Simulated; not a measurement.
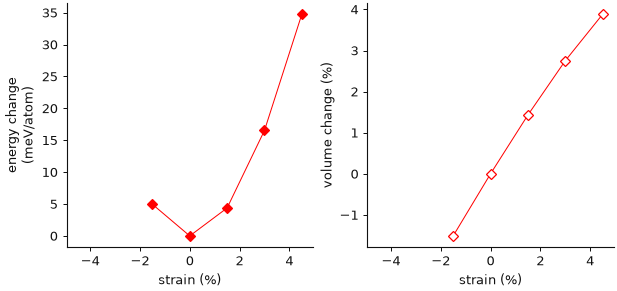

The picture above shows the energy change and volume change against strain for SiNi₃, space group Pm-3m (No. 221).

Cell as given: a = 3.506 Å, b = 3.506 Å, c = 3.506 Å, α = 90.00°, β = 90.00°, γ = 90.00°; 4 atoms.

Computed with an electronic-structure code: energy, stress and cell of a relaxed crystal along a series of strains, atoms and what the cell freedom names relaxed within the symmetry; plane waves with PAW datasets, Γ-centred k mesh; energies extrapolated to zero smearing. Level: PBE, no spin polarisation.

wave cutoff 420 eV; k mesh 14×14×14; occupations Gaussian; smearing width 0.1 eV; strain kind biaxial in the ab plane; cell freedom length and tilt of c free.

The points at strain −4.5 % and −3.0 % are left out of the plot. What values does the calculation give there?

```
strain (%)  energy change (meV/atom)  volume change (%)
      -4.5                     52.04              -4.82
      -3.0                     21.44              -3.13
```

Caveats: no spin polarisation, a magnetic state may lie lower.

Wall-clock times with 4 atoms in the input: PBE single point, 7.1 s; PBE cell relaxation (6 runs), 90 s to 1.8 min each. They ran on one thread of Arm Neoverse V2. This isn't a like-for-like benchmark. The hosts were shared with other jobs. The program was a development build.
